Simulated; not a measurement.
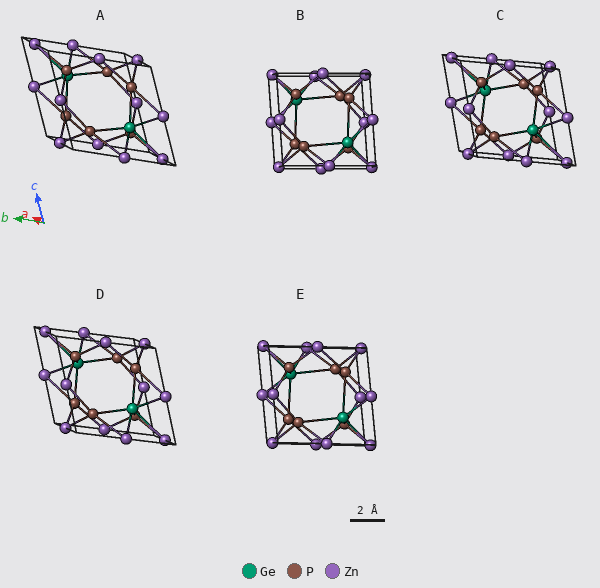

5 geometries from one relaxation of solid Zn3Ge2P6 (set up in R-3m) (coarse preliminary run), in shuffled order. The picture is a ball-and-stick view of the cell of the calculation, seen from a free direction.

Case: 3 Zn put on empty site 2 of 1 host cells, relaxed.

Theory: DFT PBE+D3(BJ), scalar-relativistic, plane waves, PAW. Settings: plane-wave cutoff 420 eV; k-point mesh 3 × 3 × 3; occupations gaussian; smearing width 0.1 eV; no spin polarisation; cell and atoms relaxed; force threshold 0.0325 eV/Å; at most 70 steps.

Question: Order the frames from highest to lowest energy.

Answer: B, E, C, D, A. They are steps 0, 2, 5, 9, 18, at +5.559 eV per cell of the calculation, +3.059 eV per cell of the calculation, +1.596 eV per cell of the calculation, +1.085 eV per cell of the calculation relative to the last. The largest moves relative to the cell, 0.54 Å, are those of Ge atoms. Largest moves by element: Ge 0.54 Å, P 0.19 Å. Zn stays in place. The volume changes by +15.5 %, with a = b = c 5.571 → 6.308 Å (+13.2 %), α 86.0° → 65.4°, β 86.0° → 65.4°, γ 86.0° → 65.4°. Among the contacts that change: P–Zn 2.320 → 3.147 Å, Ge–Zn 2.402 → 2.763 Å, Ge–P 2.657 → 2.424 Å, P–Zn 2.417 → 2.610 Å. Among the angles between lasting bonds that change: Zn–Ge–Zn 104.5° → 76.1°, Ge–Zn–P 104.2° → 78.8°, Ge–Zn–P 75.8° → 101.2°. The space group stays R-3m (No. 166). The energy falls by 5.559 eV per cell of the calculation in 16 accepted moves (18 points after the start). Largest force component: 1.4 eV/Å at the start, 0.0087 eV/Å at the end. The pressure goes from 20.05 to 0.04 GPa. At 2 points the geometry stayed and the basis and grid were re-selected for the new cell (energy shift of 0.618 eV per cell of the calculation at most each time).

Limits of the set-up: the k-point mesh may be coarse for a cell with partly filled bands.

The PBE+D3(BJ) cell relaxation behind this (11 atoms in its input) took 77 s of wall time on 2 threads of Arm Neoverse V1, with a peak memory of 0.58 GiB. Launch command: `dft run input.yaml --threads 2 --pin off --max-ram 5120MiB --backend cpu --events-out ev --progress --plain --runs-dir out`. The machine was shared, and the program was a development build.
